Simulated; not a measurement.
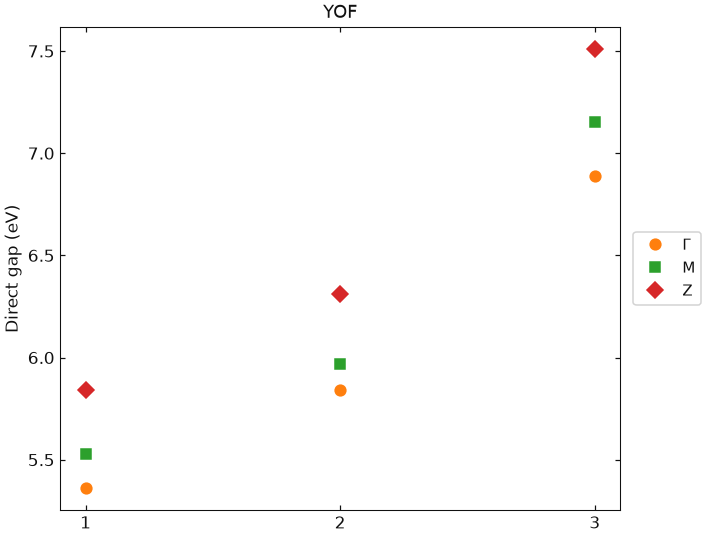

Direct gap at each named k point, by several methods on one cell of YOF, space group P4/nmm (No. 129), 6 atoms in the cell, relaxed with r2SCAN; a = 3.833 Å, c = 5.450 Å (tetragonal axes). All runs are without spin-orbit coupling and carry no moments. The names follow the standardised cell of this lattice; in reduced coordinates of the cell that was run, M is (0.5, 0.5, 0) and Z is (0, 0, 0.5). The smallest gap is indirect or lies off these points.

Which column is which method? They are r2SCAN, PBE and HSE06.

Answer. 1 is PBE; 2 is r2SCAN; 3 is HSE06.

| method | program | Γ (eV) | M (eV) | Z (eV) |
| --- | --- | --- | --- | --- |
| PBE | unnamed code | 5.36 | 5.53 | 5.84 |
| r2SCAN | unnamed code | 5.84 | 5.97 | 6.31 |
| HSE06 | unnamed code | 6.89 | 7.15 | 7.51 |

Does HSE06 open these direct gaps by one amount over PBE?

Answer. The shifts are +1.53 eV at Γ, +1.62 eV at M and +1.67 eV at Z, and at points that aren't plotted +1.72 eV (X), +1.86 eV (R) and +1.65 eV (A): over the named points that both runs hold, a spread of 0.33 eV on a mean of 1.67 eV, so one shift describes them only roughly.

Settings. PBE: built-in PAW set, 6×6×6 k mesh, 420 eV cutoff, Fermi-Dirac smearing of 0.02 eV. r2SCAN: built-in PAW set, 6×6×6 k mesh, 500 eV cutoff, fixed occupations. HSE06: built-in PAW set, 4×4×4 k mesh, 420 eV cutoff, fixed occupations.

The cell comes from a database of computed structures, and whether it is the stable form of this composition wasn't checked. LDA, GGA and most meta-GGA functionals understate gaps. r2SCAN and HSE06: the PAW data sets were made with another functional. HSE06: the k mesh is thin for exact exchange. Over all k points computed the smallest gap is 5.11 eV in PBE, 5.59 eV in r2SCAN and 6.64 eV in HSE06, from the valence top at a point off the named ones to the conduction bottom at Γ. The names follow the standardised cell of this lattice; in reduced coordinates of the cell that was run, X is (0, 0.5, 0), R is (0, 0.5, 0.5) and A is (0.5, 0.5, 0.5).

Wall times with 6 atoms in the input: PBE single point, 1.6 s; r2SCAN single point, 3.5 s; HSE06 single point, 34 s. They ran on 4 threads of Arm Neoverse V2. Launch command: `dft run input.yaml --threads 4 --pin off --max-ram 4608MiB --backend cpu --events-out ev --progress --plain --runs-dir out`. This isn't a like-for-like benchmark. The hosts were shared with other jobs. The program was a development build.
